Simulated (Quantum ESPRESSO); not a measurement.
## Geometry relaxation, with input and output: HfS₂ (part 1 of 2)

System: HfS₂ (P-3m1, 3 atoms in the cell).
Method: Kohn-Sham DFT of a periodic cell, BLYP, PseudoDojo 0.4.1 SR PBE standard, no spin polarisation (Quantum ESPRESSO 7.5).

The structure derives from a Materials Project entry.

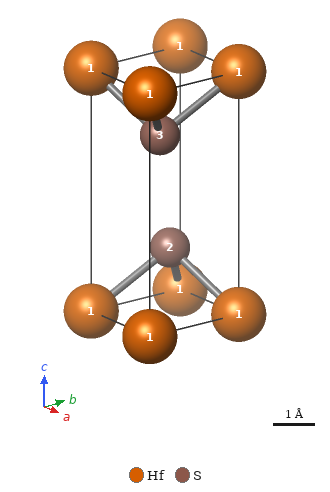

Figure 1. The starting structure (ball-and-stick view of the cell of the calculation, seen slightly off an axis; atoms are numbered from 1 in the order of the input). Near neighbours in the crystal (not all of them lie inside the picture): Hf has 6 S at 2.54 Å; S has 3 Hf at 2.54 Å.

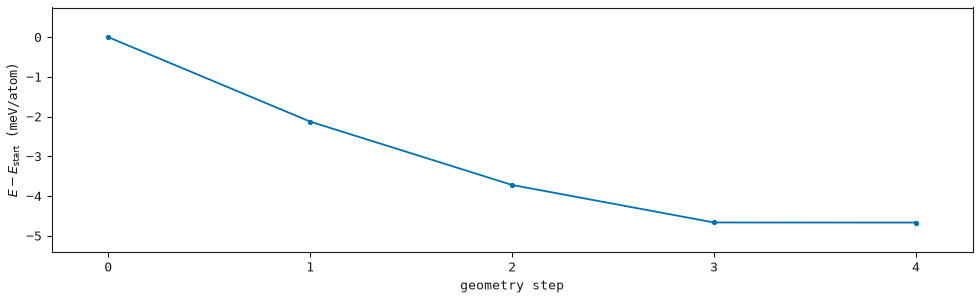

Figure 2. Progress of the relaxation, step by step (steps are counted from 0).

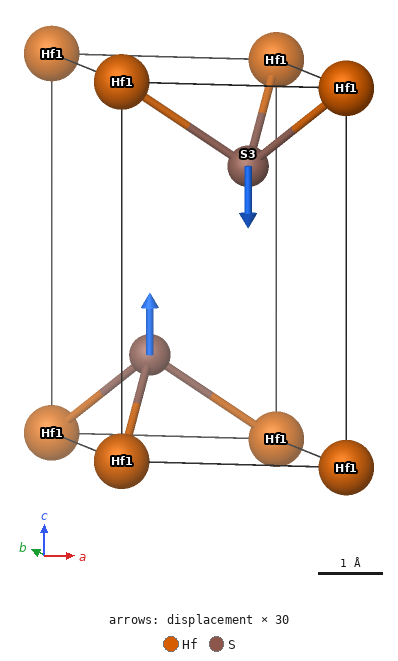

Figure 3. The starting structure with the displacements as blue arrows, magnified 30 times (ball-and-stick view of the cell of the calculation, seen slightly off an axis). The energy falls by 4.7 meV per atom in 4 geometry steps. Largest force component: 0.42 eV/Å at the start, under 0.0001 eV/Å at the end. The largest moves, 0.033 Å, are those of S2 and S3. Hf stays in place. The lattice vectors keep their values. Distances before and after: Hf1–S2 2.541 → 2.560 Å. The space group stays P-3m1 (No. 164). (Atoms are counted from 1 in the order of the input.)

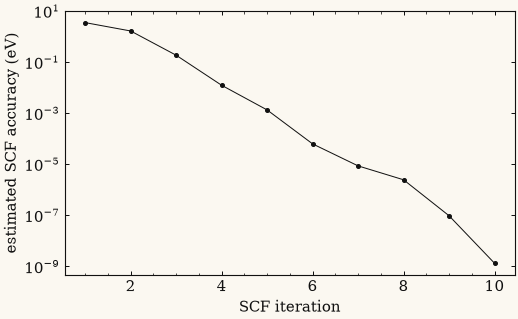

Figure 4. Convergence of the self-consistent field: estimated SCF accuracy against the iteration. The field takes 10 iterations in all.

These pictures come from the run below.

### Input
```
&CONTROL
  calculation = 'scf'
  prefix = 'pwscf'
  outdir = './tmp'
  pseudo_dir = './pseudo'
  tprnfor = .true.
  tstress = .true.
  disk_io = 'low'
/
&SYSTEM
  ibrav = 0
  nat = 3
  ntyp = 2
  ecutwfc = 58
  nbnd = 19
  input_dft = 'blyp'
  occupations = 'smearing'
  smearing = 'fd'
  degauss = 0.00367493
/
&ELECTRONS
  conv_thr = 6d-10
  electron_maxstep = 120
  mixing_beta = 0.5
/
ATOMIC_SPECIES
Hf   178.4900 Hf.upf
S     32.0600 S.upf
CELL_PARAMETERS angstrom
   3.6396641800    0.0000000000    0.0000000000
  -1.8198320900    3.1520416411    0.0000000000
   0.0000000000    0.0000000000    6.0555624700
ATOMIC_POSITIONS crystal
Hf     0.0000000000    0.0000000000    0.0000000000
S      0.3333333333    0.6666666667    0.2360479500
S      0.6666666667    0.3333333333    0.7639520500
K_POINTS automatic
6 6 4 0 0 1
```

### File relax.in
```
&CONTROL
  calculation = 'relax'
  prefix = 'pwscf'
  outdir = './tmp'
  pseudo_dir = './pseudo'
  tprnfor = .true.
  tstress = .true.
  disk_io = 'low'
  nstep = 40
  forc_conv_thr = 0.0001
  etot_conv_thr = 1d-06
/
&SYSTEM
  ibrav = 0
  nat = 3
  ntyp = 2
  ecutwfc = 58
  nbnd = 19
  input_dft = 'blyp'
  occupations = 'smearing'
  smearing = 'fd'
  degauss = 0.00367493
/
&ELECTRONS
  conv_thr = 6d-10
  electron_maxstep = 120
  mixing_beta = 0.5
/
&IONS
  ion_dynamics = 'bfgs'
/
ATOMIC_SPECIES
Hf   178.4900 Hf.upf
S     32.0600 S.upf
CELL_PARAMETERS angstrom
   3.6396641800    0.0000000000    0.0000000000
  -1.8198320900    3.1520416411    0.0000000000
   0.0000000000    0.0000000000    6.0555624700
ATOMIC_POSITIONS crystal
Hf     0.0000000000    0.0000000000    0.0000000000
S      0.3333333333    0.6666666667    0.2360479500
S      0.6666666667    0.3333333333    0.7639520500
K_POINTS automatic
6 6 4 0 0 1
```

### File scf2.in
```
&CONTROL
  calculation = 'scf'
  prefix = 'pwscf'
  outdir = './tmp'
  pseudo_dir = './pseudo'
  tprnfor = .true.
  tstress = .true.
  disk_io = 'low'
/
&SYSTEM
  ibrav = 0
  nat = 3
  ntyp = 2
  ecutwfc = 58
  nbnd = 19
  input_dft = 'blyp'
  occupations = 'fixed'
/
&ELECTRONS
  conv_thr = 1d-13
  electron_maxstep = 120
  mixing_beta = 0.5
  startingpot = 'file'
  startingwfc = 'file'
/
ATOMIC_SPECIES
Hf   178.4900 Hf.upf
S     32.0600 S.upf
CELL_PARAMETERS angstrom
   3.6396641800    0.0000000000    0.0000000000
  -1.8198320900    3.1520416411    0.0000000000
   0.0000000000    0.0000000000    6.0555624700
ATOMIC_POSITIONS crystal
Hf     0.0000000000    0.0000000000    0.0000000000
S      0.3333333333    0.6666666667    0.2415432957
S      0.6666666667    0.3333333333    0.7584567043
K_POINTS automatic
6 6 4 0 0 1
```

### File ph.in
```
phonons of HfS2
&INPUTPH
  prefix = 'pwscf'
  outdir = './tmp'
  tr2_ph = 1d-16
  fildyn = 'dyn'
  niter_ph = 60
  alpha_mix(1) = 0.7
  epsil = .true.
/
0.0000000000 0.0000000000 0.0000000000
```

### File dynmat.in
```
&INPUT
  fildyn = 'dyn'
  asr = 'crystal'
  lperm = .true.
  filout = 'dynmat.eig'
/
```

### File dynmat_lo.in
```
&INPUT
  fildyn = 'dyn'
  asr = 'crystal'
  filout = 'dynmat_lo.eig'
  q(1) = 0
  q(2) = 0
  q(3) = 1
/
```

Command:
```bash
OMP_NUM_THREADS=1 pw.x -in pw.in > pw.out
OMP_NUM_THREADS=1 pw.x -in relax.in > relax.out
OMP_NUM_THREADS=1 pw.x -in scf2.in > scf2.out
OMP_NUM_THREADS=1 ph.x -in ph.in > ph.out
OMP_NUM_THREADS=1 dynmat.x -in dynmat.in > dynmat.out
OMP_NUM_THREADS=1 dynmat.x -in dynmat_lo.in > dynmat_lo.out
```

### Output
```
This program is part of the open-source Quantum ESPRESSO suite
     for quantum simulation of materials; please cite
         "P. Giannozzi et al., J. Phys.:Condens. Matter 21 395502 (2009);
         "P. Giannozzi et al., J. Phys.:Condens. Matter 29 465901 (2017);
         "P. Giannozzi et al., J. Chem. Phys. 152 154105 (2020);
          URL
     in publications or presentations arising from this work. More details at

     IMPORTANT: XC functional enforced from input :
     Exchange-correlation= BLYP
                           (   1   3   1   3   0   0   0)
     Any further DFT definition will be discarded
     Please, verify this is what you really want

     Message from routine setup:
     using ibrav=0 with symmetry is DISCOURAGED, use correct ibrav instead

     G-vector sticks info
     --------------------
     sticks:   dense  smooth     PW     G-vecs:    dense   smooth      PW
     Sum         757     757    223                27991    27991    4453

     Using Slab Decomposition

     bravais-lattice index     =            0
     lattice parameter (alat)  =       6.8780  a.u.
     unit-cell volume          =     468.8181 (a.u.)^3
     number of atoms/cell      =            3
     number of atomic types    =            2
     number of electrons       =        24.00
     number of Kohn-Sham states=           19
     kinetic-energy cutoff     =      58.0000  Ry
     charge density cutoff     =     232.0000  Ry
     scf convergence threshold =      6.0E-10
     mixing beta               =       0.5000
     number of iterations used =            8  plain     mixing
     Exchange-correlation= BLYP
                           (   1   3   1   3   0   0   0)

     celldm(1)=   6.877968  celldm(2)=   0.000000  celldm(3)=   0.000000
     celldm(4)=   0.000000  celldm(5)=   0.000000  celldm(6)=   0.000000

     crystal axes: (cart. coord. in units of alat)
               a(1) = (   1.000000   0.000000   0.000000 )
               a(2) = (  -0.500000   0.866025   0.000000 )
               a(3) = (   0.000000   0.000000   1.663770 )

     reciprocal axes: (cart. coord. in units 2 pi/alat)
               b(1) = (  1.000000  0.577350 -0.000000 )
               b(2) = (  0.000000  1.154701  0.000000 )
               b(3) = (  0.000000 -0.000000  0.601045 )

     PseudoPot. # 1 for Hf read from file:
     Hf.upf
     Pseudo is Norm-conserving + core correction, Zval = 12.0
     Generated using ONCVPSP code by D. R. Hamann
     Using radial grid of 1656 points,  8 beta functions with:
                l(1) =   0
                l(2) =   0
                l(3) =   1
                l(4) =   1
                l(5) =   2
                l(6) =   2
                l(7) =   3
                l(8) =   3

     PseudoPot. # 2 for S  read from file:
     S.upf
     Pseudo is Norm-conserving + core correction, Zval =  6.0
     Generated using ONCVPSP code by D. R. Hamann
     Using radial grid of 1146 points,  6 beta functions with:
                l(1) =   0
                l(2) =   0
                l(3) =   1
                l(4) =   1
                l(5) =   2
                l(6) =   2

     atomic species   valence    mass     pseudopotential
     Hf               12.00   178.49000     Hf( 1.00)
     S                 6.00    32.06000     S ( 1.00)

     12 Sym. Ops., with inversion, found

   Cartesian axes

     site n.     atom                  positions (alat units)
         1        Hf     tau(   1) = (   0.0000000   0.0000000   0.0000000  )
         2        S      tau(   2) = (  -0.0000000   0.5773503   0.3927294  )
         3        S      tau(   3) = (   0.5000000   0.2886751   1.2710402  )

     number of k points=    20  Fermi-Dirac smearing, width (Ry)=  0.0037
                       cart. coord. in units 2pi/alat
        k(    1) = (   0.0000000   0.0000000   0.0751306), wk =   0.0277778
        k(    2) = (   0.0000000   0.0000000   0.2253918), wk =   0.0277778
        k(    3) = (   0.0000000   0.1924501   0.0751306), wk =   0.0833333
        k(    4) = (   0.0000000   0.1924501   0.2253918), wk =   0.0833333
        k(    5) = (   0.0000000   0.3849002   0.0751306), wk =   0.0833333
        k(    6) = (   0.0000000   0.3849002   0.2253918), wk =   0.0833333
        k(    7) = (   0.0000000  -0.5773503   0.0751306), wk =   0.0833333
        k(    8) = (   0.0000000  -0.5773503   0.2253918), wk =   0.0833333
        k(    9) = (   0.1666667   0.2886751   0.0751306), wk =   0.1666667
        k(   10) = (   0.1666667   0.2886751   0.2253918), wk =   0.1666667
        k(   11) = (   0.1666667   0.4811252   0.0751306), wk =   0.1666667
        k(   12) = (   0.1666667   0.4811252   0.2253918), wk =   0.1666667
        k(   13) = (   0.3333333   0.5773503   0.0751306), wk =   0.0555556
        k(   14) = (   0.3333333   0.5773503   0.2253918), wk =   0.0555556
        k(   15) = (   0.0000000   0.1924501  -0.0751306), wk =   0.0833333
        k(   16) = (   0.0000000   0.1924501  -0.2253918), wk =   0.0833333
        k(   17) = (   0.0000000   0.3849002  -0.0751306), wk =   0.0833333
        k(   18) = (   0.0000000   0.3849002  -0.2253918), wk =   0.0833333
        k(   19) = (  -0.1666667   0.4811252  -0.0751306), wk =   0.1666667
        k(   20) = (  -0.1666667   0.4811252  -0.2253918), wk =   0.1666667

     Dense  grid:    27991 G-vectors     FFT dimensions: (  36,  36,  60)

     Initial potential from superposition of free atoms

     starting charge      23.9981, renormalised to      24.0000
     Starting wfcs are   18 randomized atomic wfcs +    1 random wfcs

     Self-consistent Calculation

     iteration #  1     ecut=    58.00 Ry     beta= 0.50
     Davidson diagonalization with overlap
     ethr =  1.00E-02,  avg # of iterations =  5.2

     total energy              =    -156.77771599 Ry
     estimated scf accuracy    <       0.25255133 Ry

     iteration #  2     ecut=    58.00 Ry     beta= 0.50
     Davidson diagonalization with overlap
     ethr =  1.05E-03,  avg # of iterations =  2.0

     total energy              =    -156.82250418 Ry
     estimated scf accuracy    <       0.11400053 Ry

     iteration #  3     ecut=    58.00 Ry     beta= 0.50
     Davidson diagonalization with overlap
     ethr =  4.75E-04,  avg # of iterations =  2.2

     total energy              =    -156.85060185 Ry
     estimated scf accuracy    <       0.01313648 Ry

     iteration #  4     ecut=    58.00 Ry     beta= 0.50
     Davidson diagonalization with overlap
     ethr =  5.47E-05,  avg # of iterations =  3.9

     total energy              =    -156.85237964 Ry
     estimated scf accuracy    <       0.00089681 Ry

     iteration #  5     ecut=    58.00 Ry     beta= 0.50
     Davidson diagonalization with overlap
     c_bands:  1 eigenvalues not converged
     ethr =  3.74E-06,  avg # of iterations =  5.7

     total energy              =    -156.85248049 Ry
     estimated scf accuracy    <       0.00009258 Ry

     iteration #  6     ecut=    58.00 Ry     beta= 0.50
     Davidson diagonalization with overlap
     ethr =  3.86E-07,  avg # of iterations =  2.5

     total energy              =    -156.85250600 Ry
     estimated scf accuracy    <       0.00000448 Ry

     iteration #  7     ecut=    58.00 Ry     beta= 0.50
     Davidson diagonalization with overlap
     ethr =  1.87E-08,  avg # of iterations =  3.1

     total energy              =    -156.85250662 Ry
     estimated scf accuracy    <       0.00000062 Ry

     iteration #  8     ecut=    58.00 Ry     beta= 0.50
     Davidson diagonalization with overlap
     ethr =  2.58E-09,  avg # of iterations =  2.4

     total energy              =    -156.85250686 Ry
     estimated scf accuracy    <       0.00000018 Ry

     iteration #  9     ecut=    58.00 Ry     beta= 0.50
     Davidson diagonalization with overlap
     ethr =  7.41E-10,  avg # of iterations =  1.8

     total energy              =    -156.85250688 Ry
     estimated scf accuracy    <          6.9E-09 Ry

     iteration # 10     ecut=    58.00 Ry     beta= 0.50
     Davidson diagonalization with overlap
     ethr =  2.87E-11,  avg # of iterations =  3.8

     End of self-consistent calculation

          k = 0.0000 0.0000 0.0751 (  3489 PWs)   bands (ev):

   -54.9611 -23.6048 -23.5086 -23.5086  -5.8191  -4.2527   2.7511   4.3738
     4.3738   6.8360   7.0664   7.0664   9.1200   9.1200   9.8673  12.7015
    12.7015  12.9576  13.3230

          k = 0.0000 0.0000 0.2254 (  3544 PWs)   bands (ev):
```

Cost: the BLYP phonon run behind this took 10 min (wall time) on one thread of Intel Xeon Platinum 8488C (Sapphire Rapids). The host was shared with other jobs, which can slow a run.
